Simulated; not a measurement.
**Single-point calculation, with input and output: Si$_{32}$CO (part 2 of 2)**

The same run, continued: Si$_{32}$CO (slab, 34 atoms in the cell); DFT PBE+D3(BJ), scalar-relativistic, plane waves, PAW, PAW set soft_1, no spin polarisation; cutoff 420 eV, 6×6×1 k-mesh, Gaussian smearing of 0.05 eV. The structure derives from a Materials Project entry.

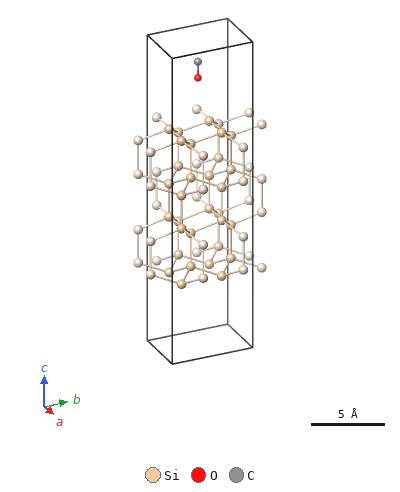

The input geometry (ball-and-stick view of the cell of the calculation, with the vacuum cut short, seen slightly off an axis; neighbours outside the cell are drawn fainter). An atom can appear more than once, as a periodic image.

**Output, continued**
```
SCF iter   1: F=—  HF=-21165.359542 eV  |F-HF|=—  |Δ(HF+E_count)|=         —  Δρ=3.33e-2  dr2=2.16e1  ethr=3.10e-3  p=-0.000 e·Å  D=-1.54e-8 V/Å  ΔV_dip=0.00 eV  dr2_dipole=2.09e0  V_vac-E_F(+/−)=6.34/6.34 eV  ⟨swp⟩=8.1  Hψ=11871  notcnv=0  defer=123
efield: sawtooth ramp at fractional position 0.8675 (placed from the atoms, in the widest stretch of the axis that holds none; the zero of the levels goes with the place), width 0.0400; the density the first Hamiltonian is built on has a dipole p = -0.000 e·Å; the dipole correction subtracts the counter field D = -1.54e-8 V/Å, which shifts the + side's vacuum level by +0.00 eV against the − side's; the planar-averaged density in the ramp window peaks in size at 2.2e-7 e/Å³
preconditioner: auto → LDOS  [metal: Δε(μ)=0.026 eV  Ē_g=7.809 eV  σ=0.050 eV  W_gap=0.29  n_scr=148 (ndim 8)  ℏωp=11.3 eV  f_vac=0.467  D(μ)=20.63/eV (n_scr^D=80)  β→1.0]
SCF iter   2: F=—  HF=-21163.178829 eV  |F-HF|=—  |Δ(HF+E_count)|=    2.18e0  Δρ=2.81e-2  dr2=1.38e1  ethr=3.10e-3  p=0.216 e·Å  D=2.64e-2 V/Å  ΔV_dip=-0.78 eV  dr2_dipole=8.56e-1  V_vac-E_F(+/−)=4.74/5.51 eV  ⟨swp⟩=3.0  Hψ=5480  notcnv=0  defer=510
SCF iter   3: F=—  HF=-21164.831045 eV  |F-HF|=—  |Δ(HF+E_count)|=    1.65e0  Δρ=3.24e-2  dr2=1.59e1  ethr=3.10e-3  p=-0.351 e·Å  D=-4.29e-2 V/Å  ΔV_dip=1.26 eV  dr2_dipole=1.20e-1  V_vac-E_F(+/−)=6.72/5.46 eV  ⟨swp⟩=4.0  Hψ=6372  notcnv=0  defer=504
SCF iter   4: F=—  HF=-21161.614907 eV  |F-HF|=—  |Δ(HF+E_count)|=    3.22e0  Δρ=1.33e-2  dr2=3.44e0  ethr=3.10e-3  p=-0.153 e·Å  D=-1.87e-2 V/Å  ΔV_dip=0.55 eV  dr2_dipole=1.99e-2  V_vac-E_F(+/−)=5.89/5.34 eV  ⟨swp⟩=2.4  Hψ=3288  notcnv=0  defer=504
SCF iter   5: F=—  HF=-21160.953262 eV  |F-HF|=—  |Δ(HF+E_count)|=   6.62e-1  Δρ=1.66e-3  dr2=2.73e-1  ethr=2.49e-3  p=0.041 e·Å  D=5.02e-3 V/Å  ΔV_dip=-0.15 eV  dr2_dipole=7.84e-3  V_vac-E_F(+/−)=4.92/5.07 eV  ⟨swp⟩=2.8  Hψ=2478  notcnv=0  defer=504
SCF iter   6: F=—  HF=-21160.930417 eV  |F-HF|=—  |Δ(HF+E_count)|=   2.28e-2  Δρ=9.39e-4  dr2=4.31e-2  ethr=1.98e-4  p=0.036 e·Å  D=4.41e-3 V/Å  ΔV_dip=-0.13 eV  dr2_dipole=3.53e-3  V_vac-E_F(+/−)=4.77/4.90 eV  ⟨swp⟩=2.5  Hψ=3751  notcnv=0  defer=528
SCF iter   7: F=—  HF=-21160.925660 eV  |F-HF|=—  |Δ(HF+E_count)|=   4.76e-3  Δρ=2.79e-4  dr2=5.02e-3  ethr=3.13e-5  p=0.009 e·Å  D=1.13e-3 V/Å  ΔV_dip=-0.03 eV  dr2_dipole=5.01e-4  V_vac-E_F(+/−)=4.81/4.84 eV  ⟨swp⟩=2.0  Hψ=2912  notcnv=0  defer=528
SCF iter   8: F=—  HF=-21160.925140 eV  |F-HF|=—  |Δ(HF+E_count)|=   5.20e-4  Δρ=1.08e-4  dr2=8.29e-4  ethr=3.64e-6  p=0.007 e·Å  D=8.46e-4 V/Å  ΔV_dip=-0.02 eV  dr2_dipole=1.54e-4  V_vac-E_F(+/−)=4.80/4.82 eV  ⟨swp⟩=2.0  Hψ=2867  notcnv=0  defer=528
SCF iter   9: F=—  HF=-21160.925150 eV  |F-HF|=—  |Δ(HF+E_count)|=   9.64e-6  Δρ=4.15e-5  dr2=6.75e-5  ethr=6.01e-7  p=0.006 e·Å  D=7.24e-4 V/Å  ΔV_dip=-0.02 eV  dr2_dipole=7.38e-8  V_vac-E_F(+/−)=4.79/4.81 eV  ⟨swp⟩=2.0  Hψ=2923  notcnv=0  defer=528
SCF iter  10: F=—  HF=-21160.924680 eV  |F-HF|=—  |Δ(HF+E_count)|=   4.70e-4  Δρ=1.61e-5  dr2=1.60e-5  ethr=4.89e-8  p=0.005 e·Å  D=6.19e-4 V/Å  ΔV_dip=-0.02 eV  dr2_dipole=8.94e-8  V_vac-E_F(+/−)=4.80/4.81 eV  ⟨swp⟩=2.0  Hψ=3435  notcnv=0  defer=528
SCF iter  11: F=—  HF=-21160.924679 eV  |F-HF|=—  |Δ(HF+E_count)|=   1.06e-6  Δρ=1.08e-5  dr2=4.97e-6  ethr=1.16e-8  p=0.005 e·Å  D=5.54e-4 V/Å  ΔV_dip=-0.02 eV  dr2_dipole=6.67e-7  V_vac-E_F(+/−)=4.80/4.82 eV  ⟨swp⟩=3.0  Hψ=2941  notcnv=0  defer=528
SCF iter  12: F=—  HF=-21160.924678 eV  |F-HF|=—  |Δ(HF+E_count)|=   5.30e-7  Δρ=3.97e-6  dr2=5.27e-7  ethr=3.60e-9  p=0.004 e·Å  D=5.39e-4 V/Å  ΔV_dip=-0.02 eV  dr2_dipole=4.79e-8  V_vac-E_F(+/−)=4.80/4.82 eV  ⟨swp⟩=2.0  Hψ=2741  notcnv=0  defer=528
SCF iter  13: F=-21160.924678 eV  HF=-21160.924678 eV  |F-HF|=2.57e-8  |Δ(HF+E_count)|=   1.01e-7  Δρ=1.67e-6  dr2=7.04e-8  ethr=7.25e-11  p=0.004 e·Å  D=5.46e-4 V/Å  ΔV_dip=-0.02 eV  dr2_dipole=1.11e-10  V_vac-E_F(+/−)=4.80/4.82 eV  ⟨swp⟩=28.4  Hψ=25122  notcnv=0
SCF 1 converged in 13 iterations: F = -21160.924678 eV  dr2 = 7.04e-8
  greatest PAW one-centre occupation: 0.892 electrons in one spin orbital (limit 2), on the O atom at site 32 (counted from 0), in its partial waves of l = 0
WARN: The output density's exchange-correlation potential varies sharply where the density is thin. Do not read a vacuum level from v_tot or v_xc, or from such a field of the output density. On a cell that repeats whose density bears no net charge and no dipole along the vacuum's axis use v_es (v_loc + v_h of the components); under efield.dipole_correction with no amplitude use v_es + v_field, which holds any external_charges[].barrier, or the levels of the report's work_function block, which leave it out; under a non-zero efield.amplitude the vacuum is tilted and has no level; on a cell that repeats and bears such a dipole with no correction it is tilted too, and efield.dipole_correction with no amplitude gives each side of its ramp a level where efield: is served; in a cell that repeats whose density bears a net charge (total_charge, or a fill off its count) it is curved and has none; of a slab under crystal.periodic whose density bears no net charge use v_es, which has a level on each side, short of where the two are joined; of another it falls or rises all the way out and has none; of a slab beside external_charges read slab_vacuum_level instead, which it has where they leave it neutral. The grid or the basis barely resolves most such structure, and the values can differ between equally converged runs; as a rule a tighter scf.convergence.dr2_threshold does not remove it. Where the density itself ripples (under the LDA too) a higher basis.ecutwfc lessens it. The files hold the spikes' plane waves up to the density's cutoff. Files: v_tot_of_output_density and the like, and their columns of v_z.tsv (output.write_potential); v_xc_of_output_density and the like, and their columns of v_comp_z.tsv (output.write_potential_components). Measured: with its Gaussian average of σ = 0.25 Å subtracted twice, the exchange-correlation potential is over 0.1 eV at 1011 of the grid points where the equally averaged density (valence and model cores) is under 1e-3 e/Å³, and 0.668 eV at the most among them, at an averaged density of 9.8e-4 e/Å³. The input density's (outcome.potential() and, of a run that writes arrays, v_tot and v_xc) is over 0.1 eV, so measured, at 1015 points of its own thin density, 0.668 eV at the most. See output.write_potential in the manual, Limitations
SCF converged after 13 iterations
Free energy (F): -21160.924678 eV
Harris-Foulkes:  -21160.924678 eV  (|F-HF|=2.57e-8)
Internal energy: -21160.891429 eV  (E = F + TS)
E sigma→0 (E₀):  -21160.908054 eV
Entropy (-TS):   -0.033249 eV (-0.978 meV/atom)
Fermi energy:    0.104059 eV
Dipole field:    D = 0.000541 V/Å  (p = 0.004422 e·Å, saw-weighted, corrected)
Work function:   Φ+ = 4.8007 eV   Φ− = 4.8165 eV
Levels:          The Fermi level and band energies are counted from a zero that moves with the ramp; work functions are not
--- Per-component energies (eV) ---
  E_band       = -713.938100
  E_kinetic    = 1532.224954
  E_local      = -46509.804961  (includes V_loc(G=0)·N_el)
  E_nonlocal   = 810.940810
  E_hartree    = 22604.408342
  E_xc         = -1911.758712
  E_vxc        = -1657.903749  (∫ρ·V_xc dr)
  E_paw        = -16629.386804  (= ΣΔE_a)
  E_vpaw       = -98.344630  (= ΣTr[D̂ρ^β])
  E_aug_tail   = 0.002023  (compensation charges beyond the density's cutoff)
  E_efield     = 0.000001  (sawtooth field / dipole correction)
  E_vefield    = 0.119222  (∫n·V_field dr)
  E_ewald      = 18951.667861
  E_disp       = -9.184943  (pairwise vdW)
  E_smearing   = -0.033249  (= −TS)
  E_closure    = 0.000000  (closes the sum)
  Σ components = -21160.924678   (vs F -21160.924678, Δ=0.00e0)
--- Forces (eV/Å), atoms counted from 1 ---
  atom   1  Si    -0.00061691     0.00078241     0.50341045
  atom   2  Si     0.00068500    -0.00088842     0.50324062
  atom   3  Si     0.00119462     0.00003100     0.50307539
  atom   4  Si    -0.00060953    -0.00020761     0.50370958
  atom   5  Si     0.00143299     0.00146902    -0.67138336
  atom   6  Si     0.00056178     0.00000554    -0.67172646
  atom   7  Si    -0.00092868     0.00014617    -0.66850517
  atom   8  Si    -0.00088323    -0.00129635    -0.66997181
  atom   9  Si     0.00159710     0.00179192     0.22959403
  atom  10  Si     0.00029900    -0.00024886     0.22968109
  atom  11  Si    -0.00141791     0.00016361     0.22773324
  atom  12  Si    -0.00129783    -0.00190861     0.22852240
  atom  13  Si    -0.00129580     0.00144309    -0.05485786
  atom  14  Si     0.00109405    -0.00125782    -0.05546422
  atom  15  Si     0.00209168     0.00002752    -0.05426961
  atom  16  Si    -0.00145120    -0.00006783    -0.05444188
  atom  17  Si     0.00172660     0.00050415     0.01588556
  atom  18  Si     0.00014825     0.00067852     0.01351573
  atom  19  Si    -0.00256478     0.00030595     0.02203362
  atom  20  Si    -0.00001375    -0.00122596     0.01641463
  atom  21  Si     0.00916579     0.00933270     0.03174650
  atom  22  Si     0.00241358    -0.00135087     0.02423916
  atom  23  Si    -0.00485438     0.00134621     0.02804442
  atom  24  Si    -0.00447309    -0.00919416     0.02861084
  atom  25  Si     0.00039742    -0.00445400    -0.00213736
  atom  26  Si    -0.00566527     0.00207064    -0.01448142
  atom  27  Si     0.00154502     0.00029000    -0.01233035
  atom  28  Si     0.00516120     0.00253344    -0.00665570
  atom  29  Si    -0.00155492    -0.00174143    -0.03126703
  atom  30  Si    -0.00892251     0.00476484    -0.05935728
  atom  31  Si    -0.00044275     0.00087387    -0.01750713
  atom  32  Si    -0.00076717    -0.00021234    -0.02334711
  atom  33  O      0.01073217    -0.00619002     1.50490306
  atom  34  C     -0.00249146     0.00168588    -1.54660990
  max |Σ_I F_I| component: 4.67e-5 eV/Å
--- Band table (eV; the first three rows and the last of 20) ---
  k-point 0: bands = ["-24.2821", "-11.7770", "-11.2344", "-10.5047", "-9.8359", "-9.5785", "-9.5781", "-9.5776", "-9.4098", "-9.0787", "-9.0785", "-9.0782", "-8.4681", "-8.4677", "-8.4673", "-7.6872", "-7.6849", "-7.6837", "-7.5245", "-7.5239", "-7.5239", "-7.0946", "-7.0944", "-7.0943", "-6.9155", "-6.9148", "-6.4498", "-6.4496", "-6.4490", "-6.1847", "-5.8546", "-5.8546", "-5.8544", "-4.5541", "-4.3167", "-3.7747", "-3.7742", "-3.7737", "-2.6289", "-2.6288", "-2.6285", "-2.5712", "-2.5120", "-2.5117", "-2.5111", "-2.2176", "-2.2172", "-2.2170", "-2.2057", "-2.2055", "-2.2051", "-1.6774", "-1.6772", "-1.6769", "-1.2312", "-1.2312", "-1.2309", "-1.0912", "-1.0911", "-0.6960", "-0.6959", "-0.1988", "-0.1987", "-0.1544", "-0.1515", "-0.1496", "-0.1456", "-0.1341", "-0.1333", "-0.1286", "0.2329", "0.2329", "0.8375", "0.8978", "0.8979", "0.8980", "1.3649", "1.3651", "1.3661", "1.5853", "1.8919", "1.8921", "1.8970", "2.1245", "2.3423", "2.3450", "2.3477", "2.5387", "2.5587", "2.5992", "2.6000", "2.6420", "2.6465", "2.6587", "3.0773", "3.1113", "3.1162", "3.1177", "3.2032", "3.2033", "3.5431", "3.8537", "3.8538"]
  k-point 1: bands = ["-24.2821", "-11.6953", "-11.1529", "-10.4229", "-9.9330", "-9.7529", "-9.6246", "-9.6242", "-9.4193", "-9.4010", "-9.1192", "-9.1186", "-8.7032", "-8.4753", "-8.4747", "-7.9378", "-7.6590", "-7.6574", "-7.5098", "-7.5096", "-7.3144", "-6.9739", "-6.9731", "-6.9152", "-6.9147", "-6.6632", "-6.3043", "-6.3038", "-6.1421", "-5.9471", "-5.6994", "-5.6993", "-5.3231", "-4.5235", "-4.3164", "-3.9589", "-3.8364", "-3.8356", "-2.9619", "-2.9617", "-2.8029", "-2.8025", "-2.6742", "-2.5792", "-2.5592", "-2.3070", "-2.3067", "-2.2015", "-2.2009", "-2.1366", "-2.0016", "-2.0015", "-1.9997", "-1.7650", "-1.6129", "-1.6128", "-1.6092", "-1.3479", "-1.2601", "-1.1636", "-0.8594", "-0.8005", "-0.4703", "-0.3564", "-0.2354", "-0.0828", "-0.0782", "-0.0637", "-0.0619", "0.0258", "0.0358", "0.0772", "0.8285", "1.0013", "1.4395", "1.4888", "1.4890", "1.9189", "1.9201", "1.9263", "1.9943", "2.2804", "2.2829", "2.4268", "2.5004", "2.5427", "2.5520", "2.7105", "2.7445", "2.7488", "2.8717", "2.8981", "2.9001", "2.9094", "3.0367", "3.2203", "3.3045", "3.3049", "3.3372", "3.3376", "3.3617", "3.4988", "3.8278"]
  k-point 2: bands = ["-24.2821", "-11.4525", "-10.9106", "-10.5274", "-10.1797", "-9.9912", "-9.7053", "-9.7048", "-9.5075", "-9.4096", "-9.2570", "-9.1918", "-9.1906", "-8.5533", "-8.5089", "-8.5083", "-7.7082", "-7.7075", "-7.3291", "-7.3285", "-6.9169", "-6.9151", "-6.6970", "-6.6966", "-6.5754", "-6.0496", "-5.9898", "-5.9893", "-5.7511", "-5.3635", "-5.3634", "-4.9428", "-4.5031", "-4.3185", "-4.2770", "-4.1640", "-4.0187", "-4.0183", "-3.4583", "-3.4580", "-3.3813", "-3.3809", "-2.9841", "-2.9745", "-2.7934", "-2.7925", "-2.7914", "-2.4023", "-2.3552", "-2.3348", "-2.3338", "-2.2784", "-2.2783", "-1.9621", "-1.9614", "-1.9348", "-1.7698", "-1.7307", "-1.6361", "-1.5362", "-1.4100", "-1.2265", "-0.9660", "-0.7138", "-0.2760", "-0.2362", "-0.0016", "0.0025", "0.0828", "0.0857", "0.1670", "0.2797", "0.5692", "1.2650", "1.5784", "1.8783", "2.1305", "2.2510", "2.4166", "2.4199", "2.5272", "2.5456", "2.7447", "2.7981", "2.8043", "2.8476", "2.8481", "2.9565", "3.0133", "3.0162", "3.0190", "3.4171", "3.4175", "3.4891", "3.5670", "3.6609", "3.7671", "3.8468", "3.9365", "3.9384", "4.0819", "4.0849", "4.1242"]
  k-point 19: bands = ["-24.2821", "-11.0569", "-11.0558", "-10.5165", "-10.5152", "-9.7858", "-9.7827", "-9.7409", "-9.7408", "-9.4104", "-9.2247", "-9.2233", "-9.0985", "-9.0968", "-8.5300", "-8.5295", "-7.7424", "-7.7421", "-7.2046", "-7.2044", "-6.9170", "-6.9150", "-6.5371", "-6.5369", "-6.0815", "-6.0806", "-5.8091", "-5.8089", "-5.1684", "-5.1683", "-4.8568", "-4.8556", "-4.3215", "-4.1715", "-4.1712", "-3.9267", "-3.9251", "-3.7622", "-3.7619", "-3.6974", "-3.6968", "-3.5845", "-3.5841", "-3.1010", "-3.1008", "-3.0653", "-3.0638", "-3.0071", "-3.0056", "-2.6009", "-2.6008", "-2.3615", "-2.3608", "-2.0345", "-2.0330", "-1.8954", "-1.8953", "-1.7306", "-1.7267", "-1.6181", "-1.6168", "-1.0981", "-1.0965", "-0.6562", "-0.6556", "0.0375", "0.0407", "0.1082", "0.1112", "0.1613", "0.1638", "0.3145", "0.3261", "1.5820", "1.5863", "1.8242", "1.8260", "2.2545", "2.2559", "2.5136", "2.5243", "2.5337", "2.5490", "2.9987", "3.0023", "3.0872", "3.0897", "3.1733", "3.1744", "3.4328", "3.4330", "3.6852", "3.6900", "4.0002", "4.0013", "4.0547", "4.0832", "4.3314", "4.3327", "4.6840", "4.6841", "4.7923", "4.7928"]
```

**Summary**

| quantity | value |
| --- | --- |
| outcome | converged |
| electrons treated | 138 |
| free energy | −21160.9247 eV |
| work function, top face | 4.80 eV |
| work function, bottom face | 4.82 eV |
| Fermi energy | 0.104 eV |
| gap on the k-point mesh | none (metallic) |
| work function (upper face) | 4.80 eV |
| largest force (length of the vector) | 1.547 eV/Å |
| hardware | 2 threads of Arm Neoverse V2, 24 GiB of memory available, shared host |
| wall time | 5.5 min (CPU time 11 min) |
| peak memory | 3.4 GiB |

**Remarks**

Warnings of the run: the exchange-correlation potential is rough where the density is thin.
